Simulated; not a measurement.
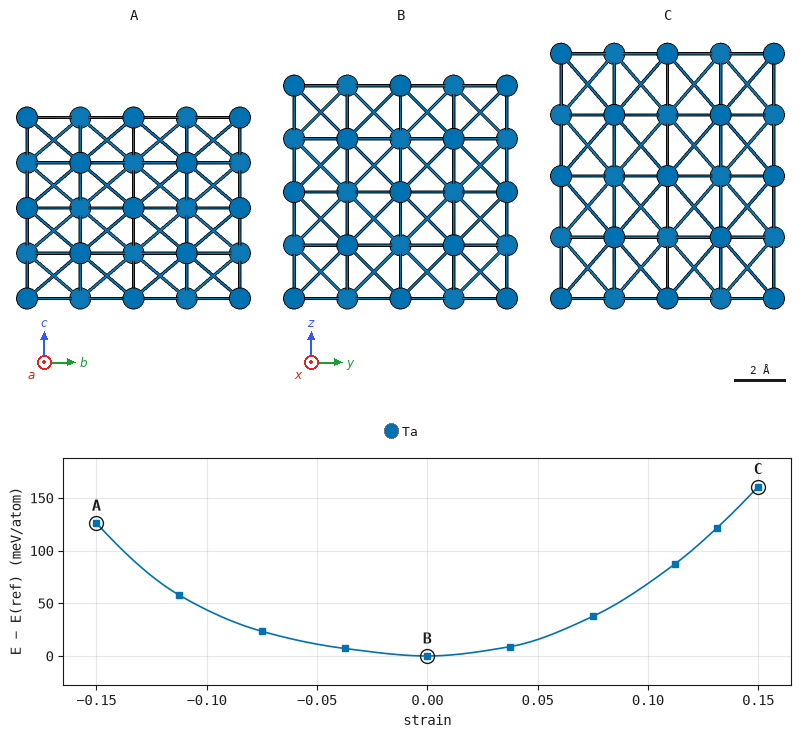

Energy scan for a crystal of Ta (Fm-3m), in which the cell is strained along z alone, with the atoms kept at their fractional coordinates. x, y and z are the Cartesian axes of the input. The lettered frames are marked on the plot. The picture is a ball-and-stick view of the conventional cell (4 times the calculation's cell), repeated 2 × 2 × 2 with one cell outlined, seen along the a axis. Lengths and directions refer to the drawn axes.

Level of theory: DFT PBEsol, scalar-relativistic, plane waves, PAW. Set-up: plane-wave cutoff 420 eV; k-point mesh 24 × 24 × 24; occupations gaussian; smearing width 0.15 eV; no spin polarisation. Energies (free energies at the smearing named) are counted from the relaxed crystal.

> Read off the main features of the energy profile.

Of the computed points the lowest is at the strain 0.00, 0.0 meV/atom. The end points stand at 126.1 meV/atom (−0.15) and 160.8 meV/atom (0.15). The distortion takes the space group from Fm-3m to I4/mmm. At the strain −0.15 the cell of the drawing goes c 4.176 → 3.549 Å.

The computed points:

```tsv
strain	E − E(ref) (meV/atom)
−0.1500	126.1
−0.1125	57.8
−0.0750	23.4
−0.0375	7.1
0.0000	0.0
0.0375	8.8
0.0750	37.5
0.1125	87.7
0.1312	121.3
0.1500	160.8
```

Timing: 10 of the runs behind this (PBEsol single point) took 8.5 to 29 s of wall time each (median 24 s), on 1 to 2 threads of AMD EPYC 7571 or Intel Xeon at 2.5 GHz (Skylake/Cascade Lake). Launch command of the longest: `dft run input.yaml --threads 1 --pin off --max-ram 2560MiB --backend cpu --events-out ev --progress --plain --runs-dir out`. The hosts were shared, so the times are rough. The program was a development build.
